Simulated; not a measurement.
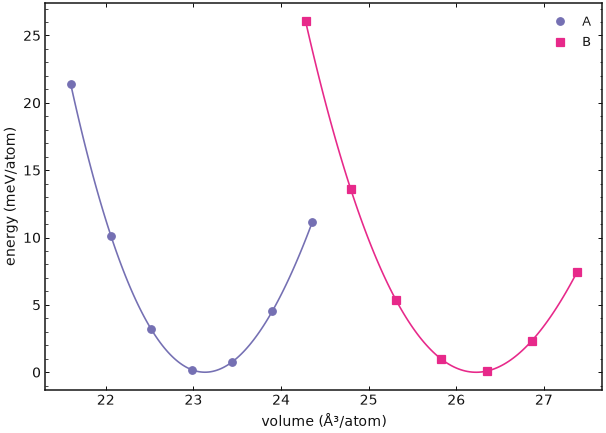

The figure compares two calculations of the energy against volume, each curve from its own zero. The first is for CaSe, space group Fm-3m (No. 225).

The cell holds 2 atoms.

Calculation: plane-wave DFT, no spin polarisation; energies at scaled volumes of the given cell, shape and fractions fixed, counted from the fit's minimum, third-order Birch-Murnaghan fit. Level: HSE06.

k mesh 6×6×6; occupations Fermi–Dirac; smearing width 0.05 eV; potentials built-in PAW; wave cutoff 420 eV; density cutoff 1680 eV.

In the second, Se is replaced by S on all its sites, which gives CaS in the same structure.

Which of A and B is the second calculation, and what did the change do?

Answer. A. The equilibrium volume falls from 26.23 to 23.13 Å³/atom (−12 %) and the bulk modulus rises from 50.7 to 60.1 GPa (+19 %).

V0 and the bulk modulus come from third-order Birch–Murnaghan fits.

Timing: of two timed runs behind this (HSE06 equation of state; inputs of 2 atoms), the shorter needed 80 s of wall time and the longer 1.9 min, on 2 threads of AMD EPYC 7R13 (Zen 3). The hosts were shared with other jobs. The program was a development build.
